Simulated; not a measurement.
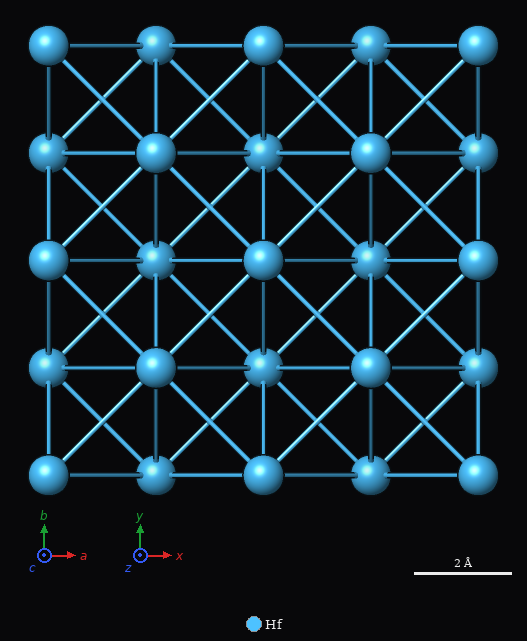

A scan of crystalline Hf (Fm-3m): the cell is strained along y alone, with the atoms kept at their fractional coordinates. x, y and z are the Cartesian axes of the input. The picture shows the reference cell. The picture is a ball-and-stick view of the conventional cell (4 times the calculation's cell), repeated 2 × 2 × 2 with one cell outlined, seen along the c axis. Lengths and directions refer to the drawn axes.

Level of theory: DFT PBEsol, scalar-relativistic, plane waves, PAW. Set-up: plane-wave cutoff 420 eV; k-point mesh 18 × 18 × 18; occupations gaussian; smearing width 0.15 eV; no spin polarisation. Energies (free energies at the smearing named) are counted from the cell as listed in its source, which wasn't relaxed.

The input:
```yaml
crystal:
  lattice:
    - [0.0, 2.22, 2.22]
    - [2.22, 0.0, 2.22]
    - [2.22, 2.22, 0.0]
  atoms:
    - { symbol: Hf, position: [0.0, 0.0, 0.0] }
basis:
  ecutwfc: 420
kpoints:
  mp_grid: { grid: [18, 18, 18] }
hamiltonian:
  xc: pbesol
scf:
  occupations: { method: gaussian, width: 0.15 }
output:
  forces: true
  stress: true
  eigenvalues: true
```

Run as
```bash
dft run input.yaml --threads 1 --pin off --max-ram 2560MiB --backend cpu --events-out ev --progress --plain --runs-dir out
```

### Give the energy at each point (the strain: −0.1500, −0.1125, −0.0750, −0.0375, 0.0000, 0.0375, 0.0750, 0.1125, 0.1312, 0.1500).

| strain | energy change (meV/atom) |
| --- | --- |
| −0.1500 | 206.7 |
| −0.1125 | 108.5 |
| −0.0750 | 41.8 |
| −0.0375 | 6.2 |
| 0.0000 | 0.0 |
| 0.0375 | 20.7 |
| 0.0750 | 64.6 |
| 0.1125 | 128.2 |
| 0.1312 | 166.6 |
| 0.1500 | 209.3 |

The lowest computed point lies at the strain 0.00 (0.0 meV/atom). At the ends of the scan the energy is 206.7 meV/atom (−0.15) and 209.3 meV/atom (0.15). The unrelaxed reference is under a pressure of −1.5 GPa, which tilts the curve. The distortion takes the space group from Fm-3m to I4/mmm. At the strain −0.15 the cell of the drawing goes b 4.440 → 3.774 Å.

Cost: 10 of the runs behind this (PBEsol single point) took 2.9 to 11 s of wall time each (median 6.8 s), on one thread of Arm Neoverse V2. The hosts were shared with other jobs. The program was a development build.
